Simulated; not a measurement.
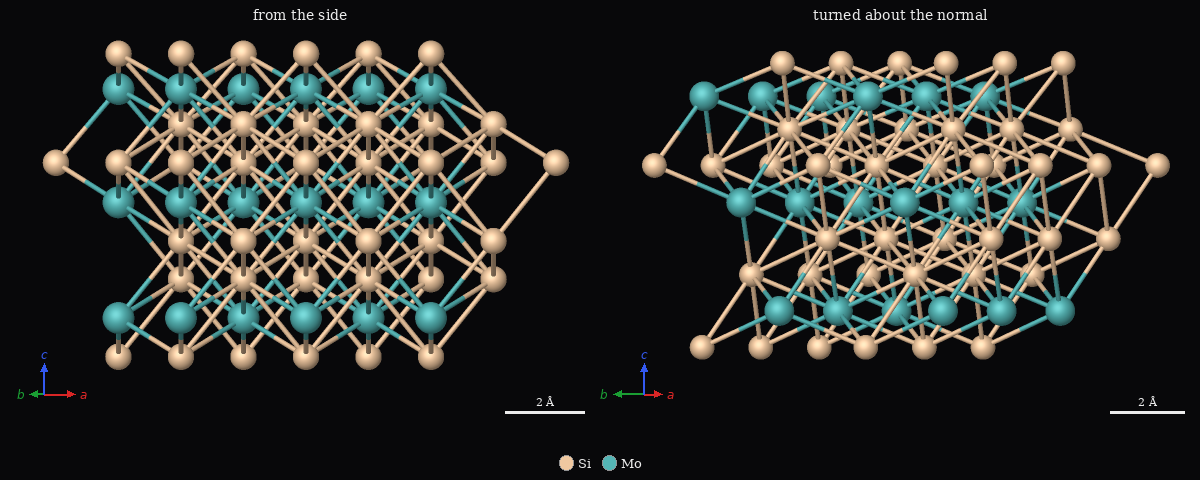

A ball-and-stick picture of a periodic slab, seen from the side and turned about the normal. The surface normal points up in side views; the vacuum is left out. 3×2 cells are drawn in the plane, with atoms at the edges repeated.

The cell holds 6 Si, 3 Mo. The slab was cut from bulk Si2Mo (I4/mmm).

### How is each face terminated?

The top face ends in Si, the bottom face in Si. The two faces are alike.

### What is the slab's thickness, atom centre to atom centre?

About 8 Å from the lowest to the highest atom.

### Name the atomic layers in order from the top face down.

Nine planes: Si / Mo / Si / Si / Mo / Si / Si / Mo / Si.

### On which plane does the slab lie?

(1 0 1).

Method used: DFT PBEsol, scalar-relativistic, plane waves, PAW. It ran with a 420 eV plane-wave basis, k-points on a 10×7×1 grid, Gaussian smearing of 0.1 eV, no spin polarisation.

### Work functions?

5.03 eV on both faces.

The structure comes from a structure based on an entry of the Crystallography Open Database, from which, or from its relaxed cell, a slab was cut. The atoms were relaxed in a fixed cell with DFT PBEsol, scalar-relativistic, plane waves, PAW, but for four held in place.

Some atoms or directions were held in place while the rest relaxed, and force components of up to 0.9 eV/Å remain.

A run of the PBEsol relaxation behind this (9 atoms in its input) took 30 s of wall time on 4 threads of Intel Xeon 6975P-C (Granite Rapids), with a peak memory of 0.92 GiB. Launch command: `dft run input.yaml --threads 4 --pin off --max-ram 10240MiB --backend cpu --events-out ev --progress --plain --runs-dir out`. The host was shared, so the time is rough. The program was a development build.
